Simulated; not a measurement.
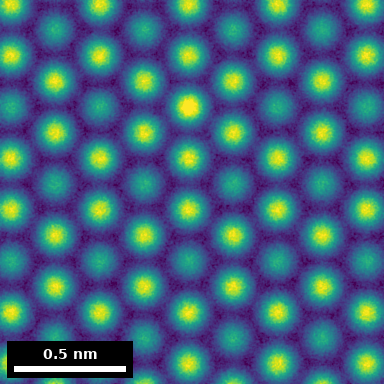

HAADF-like image of CrSb (P6_3/mmc, No. 194) along [001]. Simulated incoherent Z contrast: every atom adds Z^1.8 spread by a probe of 1.08 Å full width; channelling and multiple scattering are left out. The display is stretched by a gamma of 0.65; percentages refer to the linear signal. Shot noise was added.

The sample is 1 repeat (5.8 Å) thick. One point defect was put into the perfect crystal, without relaxing the atoms around it. Brightness is counted from the darkest point of the image. Host structure: the geometry relaxed at fixed volume with DFT PBEsol, scalar-relativistic, plane waves, PAW.

Where is the defect (in Å from the left and the top edge), and what does its contrast suggest?

At about 8 Å from the left and 5 Å from the top. The column is brighter, which points to a heavier atom. The column holds 2 atoms (Cr) through the sample, and one Cr site holds Sb (an antisite), so its peak rises to about 255 % of that of its equals.

Cost: the PBEsol fixed-volume relaxation behind this (4 atoms in its input) needed 12 s (wall time) on 4 threads (processor not recorded). The program was a development build.
